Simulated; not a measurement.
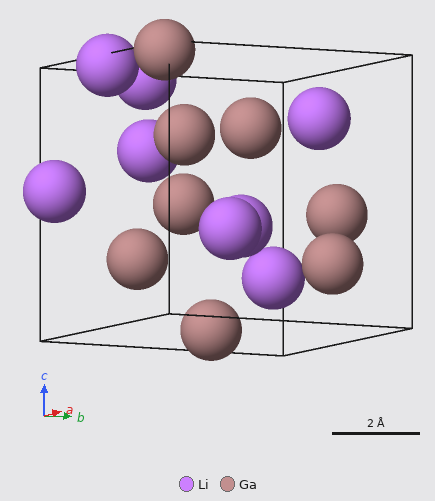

Starting frame of a dynamics run of a 16-atom cell of LiGa. It starts from the last geometry of an earlier run, with fresh velocities. A spheres-only model of the simulation cell, seen from a free direction.

Method: DFT PBE, scalar-relativistic, plane waves, PAW.

Input
```yaml
crystal:
  lattice:
    - [6.394975, 0.0, 0.0]
    - [0.0, 6.394975, 0.0]
    - [0.0, 0.0, 6.394975]
  atoms:
    - { symbol: Li, position: [0.54232204, 0.53902806, 0.39564341] }
    - { symbol: Li, position: [0.79782705, 0.72480906, 0.77332188] }
    - { symbol: Ga, position: [-0.0870156, 0.02723664, -0.0232311] }
    - { symbol: Ga, position: [0.28057219, 0.25107795, 0.2857806] }
    - { symbol: Li, position: [0.03467109, 0.04017437, 0.54703713] }
    - { symbol: Li, position: [0.32379876, 0.27426662, 0.67896587] }
    - { symbol: Ga, position: [0.49348558, 0.44171219, 0.01522332] }
    - { symbol: Ga, position: [0.8041645, 0.77633105, 0.24372271] }
    - { symbol: Li, position: [0.06784555, 0.3958999, -0.02372565] }
    - { symbol: Li, position: [0.25168317, 0.82553433, 0.24999727] }
    - { symbol: Ga, position: [0.47069279, -0.02886492, 0.46775253] }
    - { symbol: Ga, position: [0.65887709, 0.24383665, 0.70247058] }
    - { symbol: Li, position: [0.45242057, 0.03703542, -0.03365646] }
    - { symbol: Li, position: [0.85147343, 0.33045069, 0.34506522] }
    - { symbol: Ga, position: [0.05846201, 0.5591101, 0.52590322] }
    - { symbol: Ga, position: [0.28870646, 0.71291795, 0.78908208] }
basis:
  ecutwfc: 420.0
kpoints:
  mp_grid: { grid: [2, 2, 2] }
hamiltonian:
  xc: pbe
scf:
  occupations: { method: fermi_dirac, width: 0.16 }
  lower_state_search: "off"
md:
  timestep: 1
  n_steps: 120
  ensemble: nvt_nose_hoover
  temperature: 1080.0
  initial_velocities: maxwell_boltzmann
  seed: 804596
  nose_hoover: { tau: 200.0, chain_length: 3 }
```

Launched with:
```bash
dft run input.yaml --threads 1 --pin off --max-ram 3072MiB --backend cpu --events-out ev --progress --plain --runs-dir out
```

What does the trajectory do?

Over the second half the temperature averages 1455 K (spread ±100 K). That is above the set 1080 K, because the structure releases potential energy faster than the thermostat removes it. The potential energy in the second half lies on average 57.5 meV per atom below the first frame. Root-mean-square distances from the starting positions over the second half, with the common drift of all atoms taken out: Li 0.67 Å, Ga 0.63 Å. The run lasts only 120 fs, too short to tell vibration from diffusion. The conserved quantity stays between −0.079 and 0 meV per atom of its start. A straight-line fit has a slope that amounts to −0.0015 meV per atom over 120 fs (under 0.1 % of the mean kinetic energy), and the ripple about it is 0.1 % of the kinetic energy's fluctuation. With a drift under 2 % and a ripple under 7 %, the integration is accurate.

Along the run (each row but the first and the last is the mean over the interval that it begins):

| time (fs) | potential energy (meV/atom) | T (K) |
| --- | --- | --- |
| 0.0 | 0.0 | 1080 |
| 20.0 | -57.1 | 1542 |
| 40.0 | -33.1 | 1324 |
| 60.0 | -53.4 | 1465 |
| 80.0 | -51.9 | 1413 |
| 100.0 | -65.9 | 1480 |
| 120.0 | -87.4 | 1626 |

The paths of the atoms:

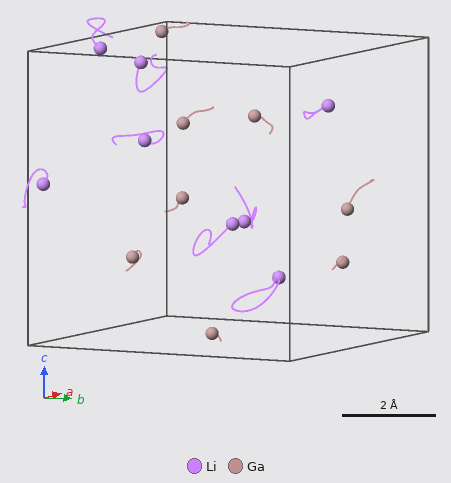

Limits of the set-up: the k-point mesh is coarse for a cell with partly filled bands.

The PBE dynamics run behind this (16 atoms in its input) took 10 min on one thread of Arm Neoverse V2, with a peak memory of 0.63 GiB. The host was shared, so the time is rough. The program was a development build.
